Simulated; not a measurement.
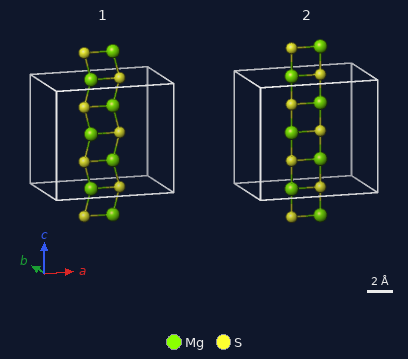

Two geometries of a wire of composition MgS, drawn at one scale. One is the start of a relaxation, the other its converged end. Style: ball-and-stick. Shown: the 2 repeat of the cell, with the vacuum cut short, slightly off an axis.

Method: DFT PBE, scalar-relativistic, plane waves, PAW. Set-up: plane-wave cutoff 420 eV; k-point mesh 1 × 1 × 14; occupations gaussian; smearing width 0.05 eV; collinear spin; cell relaxed at fixed a, b, alpha, beta, gamma; force threshold 0.01 eV/Å; at most 45 steps.

> Which of the two is the end point?

Structure 1 is the relaxed one. Case: ladder chain of atoms. After 5 accepted moves (6 points after the start) the energy has fallen by 0.465 eV per cell of the calculation. The largest force component goes from 0.72 to 0.0023 eV/Å. The SCF was repeated once at an unchanged geometry on a basis and grid sized afresh for the cell, which shifted the energy by 0.1 meV per cell of the calculation at most. The largest moves relative to the layer's centre, 0.30 Å, are those of Mg atoms. Largest moves by element: Mg 0.30 Å, S 0.28 Å. Along the periodic axis the drawn cell goes c 9.413 → 9.109 Å (−3.2 %). Among the contacts that change: Mg–S 2.471 → 2.458 Å. Bond angles that change, for instance: S–Mg–S 180.0° → 151.5°, Mg–S–Mg 180.0° → 151.5°, S–Mg–S 90.0° → 104.3°. The program noted that the starting moments weren't kept. Cost: 21 s on 2 threads of AMD EPYC 9R45 96-Core Processor (Zen 5), on a shared host, peak memory 0.81 GiB.
